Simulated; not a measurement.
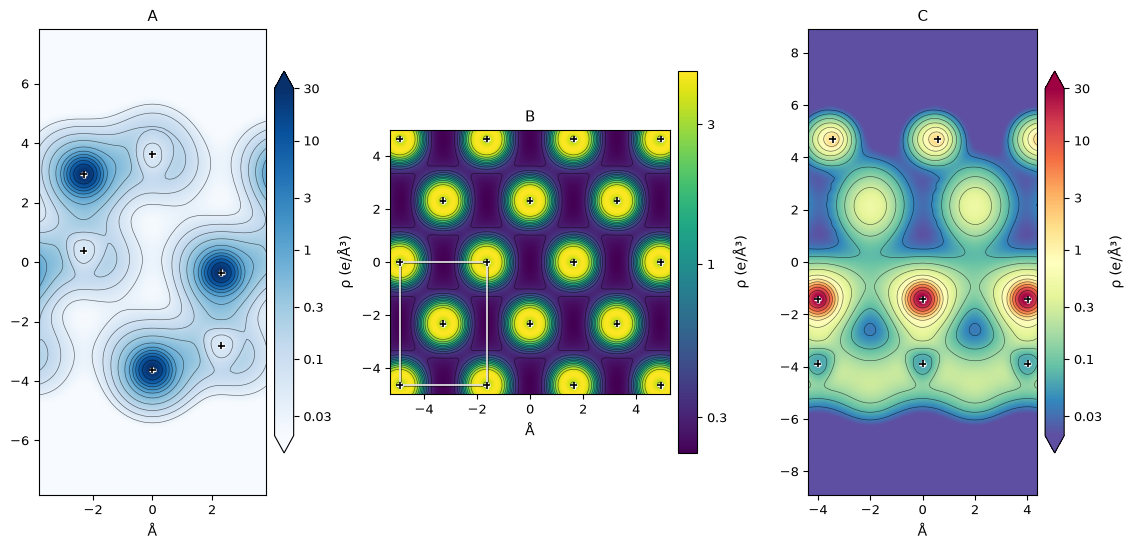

The valence electron density of 3 systems, each on a plane through atoms (crosses mark nuclei in the plane).

Theory: DFT PBEsol, scalar-relativistic, plane waves, PAW.

System 1: Al₃As₃H₂ (slab), the (100) plane of the calculation cell, a cut from vacuum to vacuum. Relaxed with some atoms or directions held in place (force components of up to 0.5 eV/Å remain).

```cif
data_structure
_symmetry_space_group_name_H-M 'P 1'
_symmetry_Int_Tables_number 1
_cell_length_a 4.0125
_cell_length_b 4.0125
_cell_length_c 26.3715
_cell_angle_alpha 90.000
_cell_angle_beta 90.000
_cell_angle_gamma 120.000
_cell_volume 367.71
loop_
_atom_site_label
_atom_site_type_symbol
_atom_site_fract_x
_atom_site_fract_y
_atom_site_fract_z
_atom_site_occupancy
As1 As 0.00000 0.00000 0.32232 1
Al1 Al 0.33333 0.66667 0.35338 1
As2 As 0.33333 0.66667 0.44655 1
Al2 Al 0.66635 0.33267 0.47532 1
As3 As 0.67285 0.33886 0.57189 1
Al3 Al 0.00682 0.00641 0.59839 1
H1 H 0.31655 0.80500 0.67846 1
H2 H 0.51308 0.81067 0.67834 1
```

System 2: Ta, the (11̄0) plane of the conventional cell. Space group Im-3m; computed without spin polarisation.

```yaml
crystal:
  lattice:
    - [3.28052, 0.00000, 0.00000]
    - [0.00000, 3.28052, 0.00000]
    - [0.00000, 0.00000, 3.28052]
  atoms:
    - { symbol: Ta, position: [0.00000, 0.00000, 0.00000] }
    - { symbol: Ta, position: [0.50000, 0.50000, 0.50000] }
```

System 3: AlAs (slab), the (110) plane of the calculation cell, a cut from vacuum to vacuum. Relaxed with some atoms or directions held in place (force components of up to 0.8 eV/Å remain).

Q: Which map belongs to which system?

A: Panel A is system 3, AlAs: the plane holds As and Al. Al–As (2.41 Å): ρ is about 0.5 e/Å³ halfway. Panel B is system 2, Ta: the plane holds Ta. Ta–Ta (2.84 Å): ρ at the midpoint is about 0.31 e/Å³. Panel C is system 1, Al₃As₃H₂: the plane holds Al, As and H.

Wall-clock times: PBEsol cell relaxation, 3.3 s on 2 threads of Intel Xeon 6975P-C (Granite Rapids); PBEsol relaxation (2 runs, 6 to 8 atoms), 37 s to 2.8 min each on 2 to 4 threads of Intel Xeon Platinum 8259CL (Skylake/Cascade Lake). Launch command of the longest: `dft run input.yaml --threads 4 --pin off --max-ram 10240MiB --backend cpu --events-out ev --progress --plain --runs-dir out`. The times give a sense of scale, and aren't a controlled comparison. The hosts were shared, and the program was a development build.
